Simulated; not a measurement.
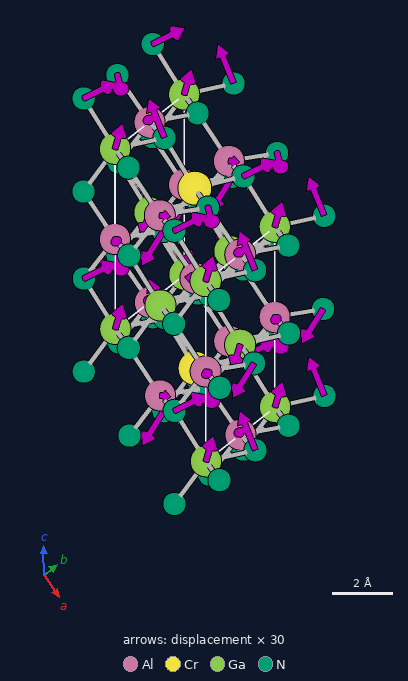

A relaxation of a defect cell of composition Al$_{4}$CrGa$_{3}$N$_{8}$ (cell charge −1). The starting structure is drawn; purple arrows show the displacements, 30 times their true length.

Style: ball-and-stick. Shown: the cell of the calculation, slightly off an axis.

Case: Cr on a Ga site (a), charge -1, atoms relaxed at the host's cell.

All numbers below come from DFT PBE, scalar-relativistic, plane waves, PAW. Set-up: plane-wave cutoff 420 eV; k-point mesh 3 × 3 × 3; occupations gaussian; smearing width 0.01 eV; collinear spin; atoms relaxed in a fixed cell; force threshold 0.025 eV/Å; at most 45 steps.

Atoms of which element are displaced furthest, and by how much?

Nitrogen: up to 0.048 Å, against 0.033 Å for gallium.

What did the optimiser do to the structure, and how much energy did it gain?

After 2 accepted moves (3 points after the start) the energy has fallen by 0.129 eV per cell of the calculation. The largest force component goes from 0.73 to 0.017 eV/Å. 1 step only repeated the SCF at the same geometry. The largest moves, 0.048 Å, are those of N atoms. Largest moves by element: N 0.048 Å, Ga 0.033 Å, Al 0.014 Å. Cr stays in place. The lattice vectors keep their values. Near-neighbour distances that change, for instance: Cr–N 1.962 → 2.010 Å, Al–N 1.909 → 1.881 Å, Ga–N 1.983 → 1.958 Å, Ga–N 1.965 → 1.981 Å.

Limits of the set-up: the periodic images lie only 6.3 Å apart, so the values are limited by the cell's size; the cell is charged, on a uniform background, and energies carry no finite-size correction.

The PBE relaxation behind this (16 atoms in its input) took 28 s on 4 threads of Arm Neoverse V1, with a peak memory of 0.69 GiB. Command: `dft run input.yaml --threads 4 --pin off --max-ram 10240MiB --backend cpu --events-out ev --progress --plain --runs-dir out`. The machine was shared with other jobs. The program was a development build.
